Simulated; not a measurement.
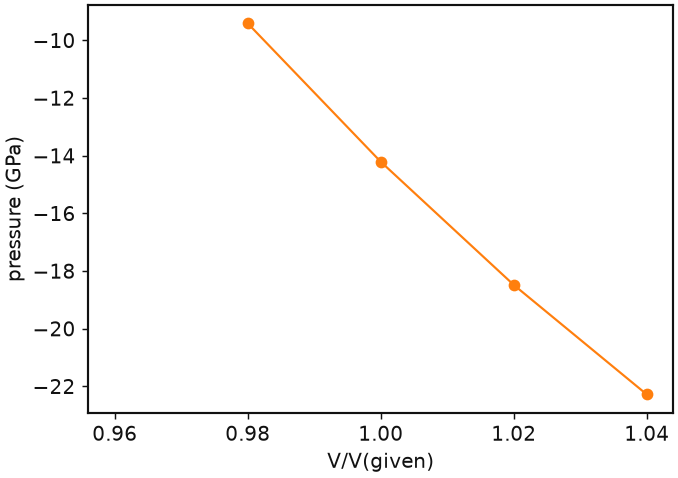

The figure shows the pressure against V/V(given) for VRu, space group Pm-3m (No. 221).

Structure:
```
CELL_PARAMETERS angstrom
3.00283 0.00000 0.00000
0.00000 3.00283 0.00000
0.00000 0.00000 3.00283
ATOMIC_POSITIONS crystal
V 0.50000 0.50000 0.50000
Ru 0.00000 0.00000 0.00000
```

Calculation: periodic Kohn-Sham DFT of a crystal at fixed atoms, scaled to the stated factor times the given cell; pressure positive in compression. Level: LDA, collinear spin. The state reached is without moments.

- method: frozen-core PAW
- relativity: scalar
- k mesh: 12×12×12
- occupations: Fermi–Dirac
- smearing width: 0.05 eV
- wave cutoff: 420 eV
- PAW set: soft_2

V(given) is 13.54 Å³/atom.

The point at V/V(given) 0.96 is left out of the plot. What does the calculation give there?

```tsv
V/V(given)	pressure (GPa)
0.96	-4.0
```

Note: PAW files made with PBE; the volumes run don't bracket the minimum of the energy, so any equilibrium value is extrapolated.

Timing: 5 timed runs behind this (inputs of 2 atoms) took 15 to 30 s of wall time each (median 19 s), on one thread (processor not recorded). The program was a development build.
